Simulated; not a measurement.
**Cd$_{4}$Te$_{3}$Se: density, localisation and related maps**

Input

```
crystal:
  lattice:
    - [4.57194495, 0.0, 0.0]
    - [0.0, 9.1540774, 0.0]
    - [0.0, 0.0, 6.43103698]
  atoms:
    - { symbol: Cd, position: [0.0, 0.0, 0.97768727] }
    - { symbol: Cd, position: [0.5, 0.76249896, 0.50900663] }
    - { symbol: Cd, position: [0.0, 0.5, 0.00597738] }
    - { symbol: Cd, position: [0.5, 0.23750104, 0.50900663] }
    - { symbol: Te, position: [0.0, 0.75668055, 0.24977569] }
    - { symbol: Te, position: [0.5, 0.5, 0.74712319] }
    - { symbol: Te, position: [0.0, 0.24331945, 0.24977569] }
    - { symbol: Se, position: [0.5, 0.0, 0.75164853] }
basis:
  ecutwfc: 420
kpoints:
  mp_grid: { grid: [8, 4, 6] }
hamiltonian:
  xc: pbe
scf:
  occupations: { method: gaussian, width: 0.02 }
output:
  forces: true
  stress: true
  eigenvalues: true
  write_density: true
  write_potential: true
  elf: true
  volumetric_format: npy
relax:
  adjacent_minimum: "off"
  f_tol: 0.005
  max_steps: 80
  cell: { stress_tol: 0.05 }
```

Launched as:

```sh
dft run input.yaml --threads 2 --pin off --max-ram 5120MiB --backend cpu --events-out ev --progress --plain --runs-dir out
```

Below, planes, directions and counts refer to the conventional cell (a = 4.61 Å, b = 9.22 Å, c = 6.50 Å, α = 90.00°, β = 90.00°, γ = 90.00°).

The fields are those of the relaxed geometry.

Space group Pmm2; a structure from a database of computed crystals, not necessarily the ambient phase.

Method: DFT PBE, scalar-relativistic, plane waves, PAW.

Core electrons are frozen (PAW), and the valence fields are smoothed inside the atomic spheres.

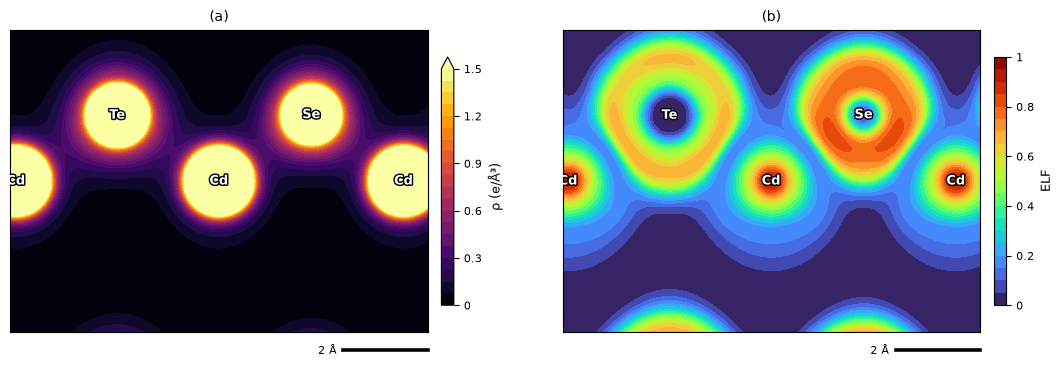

Figure 1. (a) valence electron density; (b) ELF on the (100) plane of the conventional cell.

Read the bonding off the picture.

The plane passes through Cd, Te and Se nuclei.
Cd–Se (2.70 Å): the density is about 0.34 e/Å³ at the midpoint; the ELF is about 0.40 at the midpoint and 0.15 at its lowest between the atoms.
Cd–Te (2.87 Å): ρ is about 0.32 e/Å³ halfway; the ELF is about 0.50 at the midpoint and 0.15 at its lowest between the atoms.
The density dies away to nearly zero in the voids.
The features right at Cd lie inside the PAW spheres, where the map follows smoothed inner orbitals and isn't to be read closely.

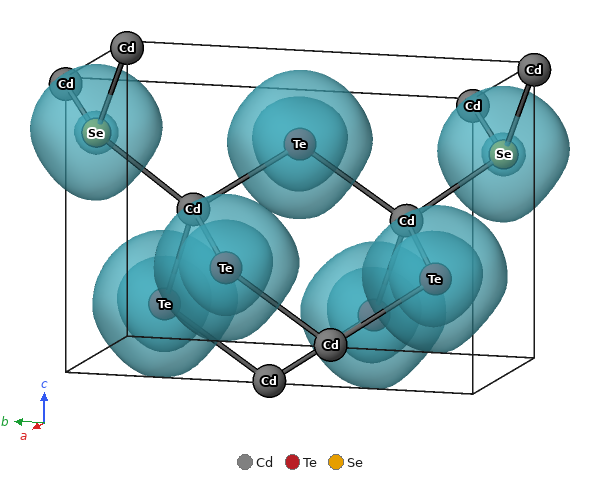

Figure 2. Isosurface of the electron localisation function at 0.55 (cyan), seen at an oblique angle. Core shells and regions of very low density are left out. Sticks mark near contacts.

Identify the bonds, lone pairs and shells in this picture.

At this value the surface marks out one region wrapped around Se (its valence shell) and three regions wrapped around Te (the valence shell of each), counted in one cell of 8 atoms. Regions shared between cells count once.


 Cd–Te (2.85 Å): the ELF is about 0.50 at the midpoint and 0.15 at its lowest between the atoms.

Metal or insulator at this level of theory?

It is gapped, with a Kohn–Sham gap of 0.44 eV on the k-point mesh, an upper bound to the gap of this method.

The PBE cell relaxation behind this (8 atoms in its input) took 7.5 min (wall time) on 2 threads of Intel Xeon Platinum 8259CL (Skylake/Cascade Lake), with a peak memory of 1.3 GiB. The host was shared, so the time is rough. The program was a development build.
